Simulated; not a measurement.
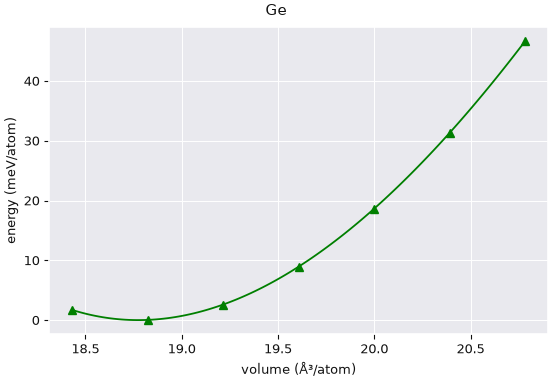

The figure shows the energy against volume for Ge, space group Cmmm (No. 65).

Cell as given: a = 2.952 Å, b = 2.952 Å, c = 2.698 Å, α = 90.00°, β = 90.00°, γ = 123.51°; 1 atom.

Method: plane-wave DFT, no spin polarisation; energies at scaled volumes of the given cell, shape and fractions fixed, counted from the fit's minimum, third-order Birch-Murnaghan fit. Level: PBE0.

k mesh 6×6×6; occupations Fermi–Dirac; smearing width 0.05 eV; potentials built-in PAW; wave cutoff 420 eV; density cutoff 1680 eV.

This calculation gives: equilibrium volume 18.77 Å³/atom and bulk modulus 84.0 GPa.

Now the level changes from PBE0 to r2SCAN. The second calculation uses wave cutoff 500.0 eV and k mesh 11×11×10. What happens?

The equilibrium volume hardly changes (18.77 and 18.74 Å³/atom) and the bulk modulus falls from 84.0 to 73.5 GPa (−12 %).

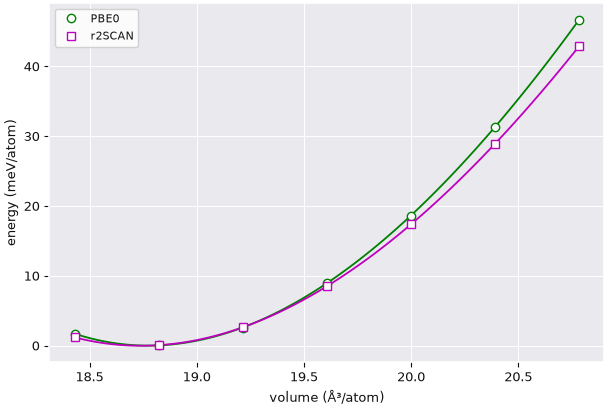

The two results together.

For PBE0, limits of the calculation: coarse k mesh; the atomic fractions, and in a volume scan the shape, are frozen while scaling, which makes layered, chain and framework solids too stiff.

For r2SCAN, limits of the calculation: the atomic fractions, and in a volume scan the shape, are frozen while scaling, which makes layered, chain and framework solids too stiff.

V0 and the bulk modulus come from third-order Birch–Murnaghan fits.

Wall time of the runs: r2SCAN single point (7 runs), 8.4 to 12 s each; PBE0 single point (7 runs), 53 to 79 s each; r2SCAN equation of state, 70 s; PBE0 equation of state, 8 min. They ran on 2 threads of Intel Xeon at 2.5 GHz (Skylake/Cascade Lake). This isn't a like-for-like benchmark. The hosts were shared, and the program was a development build.
